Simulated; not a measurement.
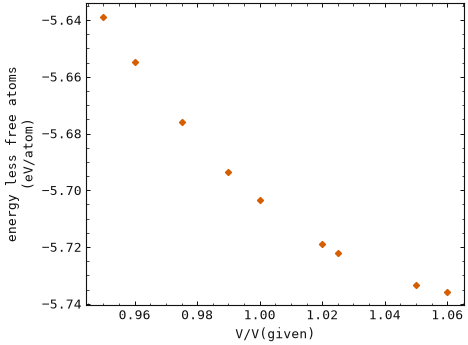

The picture above shows the energy less free atoms against V/V(given).

Method: periodic Kohn-Sham DFT of a crystal at fixed atoms, scaled to the stated factor times the given cell; pressure positive in compression, energy less spherical unpolarised free atoms. Level: LDA.

### For which of these solids was it computed?
A. Nb, Fm-3m (No. 225), 18.9 Å³/atom
B. ZnSe, F-43m (No. 216), 22.8 Å³/atom
C. LiH, Fm-3m (No. 225), 8.4 Å³/atom
D. Si, Imma (No. 74), 13.6 Å³/atom

D, Si: energy less free atoms from −5.7357 eV/atom to −5.6388 eV/atom. The others give: ZnSe, energy less free atoms from −3.6856 eV/atom to −3.6313 eV/atom; LiH, energy less free atoms from −3.2404 eV/atom to −3.2163 eV/atom; Nb, energy less free atoms from −10.8836 eV/atom to −10.7484 eV/atom.

For LiH, limits of the calculation: the volumes run don't bracket the minimum of the energy, so any equilibrium value is extrapolated.

For Nb, limits of the calculation: the volumes run don't bracket the minimum of the energy, so any equilibrium value is extrapolated.

For Si, limits of the calculation: the volumes run don't bracket the minimum of the energy, so any equilibrium value is extrapolated; shape and atomic fractions are frozen while scaling, which makes layered, chain and framework solids too stiff.

Run times: 35 timed runs behind this took 1.1 to 50 s of wall time each (median 8.5 s), on one thread of Arm Neoverse V2 or Intel Xeon 6975P-C (Granite Rapids). Launch command: `dft run input.yaml --threads 1 --pin off --max-ram 3072MiB --backend cpu --events-out ev --progress --plain --runs-dir out`. The hosts were shared with other jobs. The program was a development build.
